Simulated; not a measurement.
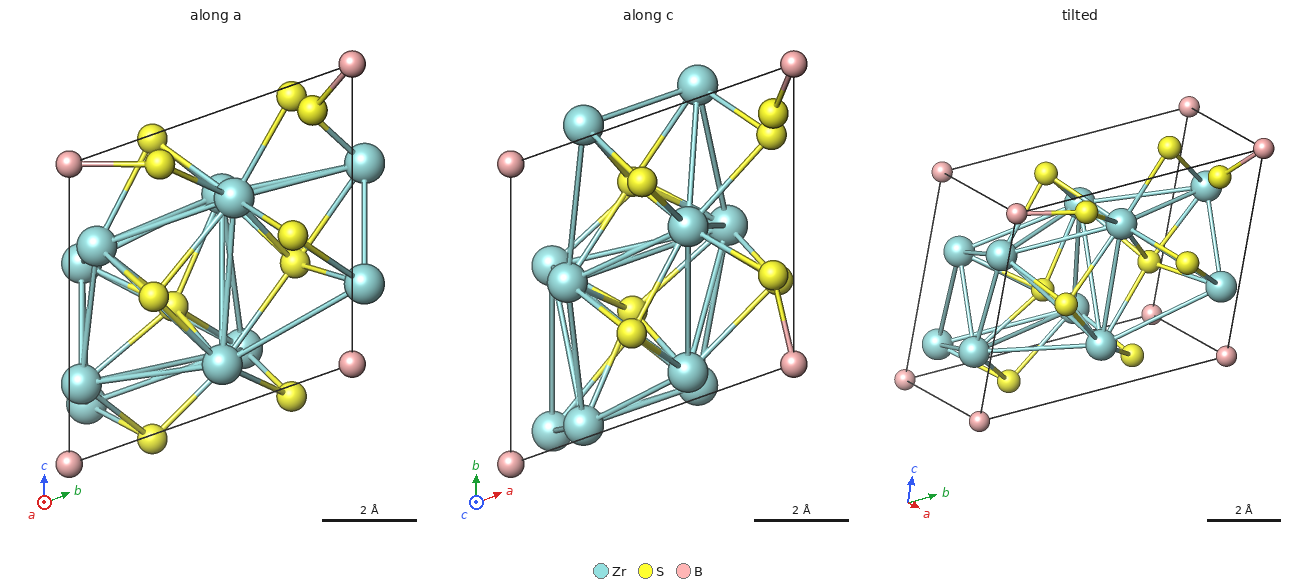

View along the a axis, along the c axis and slightly off an axis, drawn as a ball-and-stick model. The frame is the simulation cell; atoms at its boundary are shown with their periodic copies. Cell: a = 7.394 Å, b = 7.394 Å, c = 7.394 Å, α = 60.00°, β = 60.00°, γ = 60.00°.

- The structure is one of Zr8BS8.
- It has 17 atoms to the cell (8 Zr, 1 B, 8 S).

Its origin is a structure as deposited in the Crystallography Open Database, repeated into a supercell with a point defect put in. Later steps of the study changed the cell or its atoms. An electronic-structure calculation with the program was run on it.

Time and hardware: the PBE path search behind this (17 atoms in its input) took 40 min of wall time on 4 threads of virtual AMD Turin (Zen 5), with a peak memory of 3.9 GiB. The host was shared, and the program was a development build.
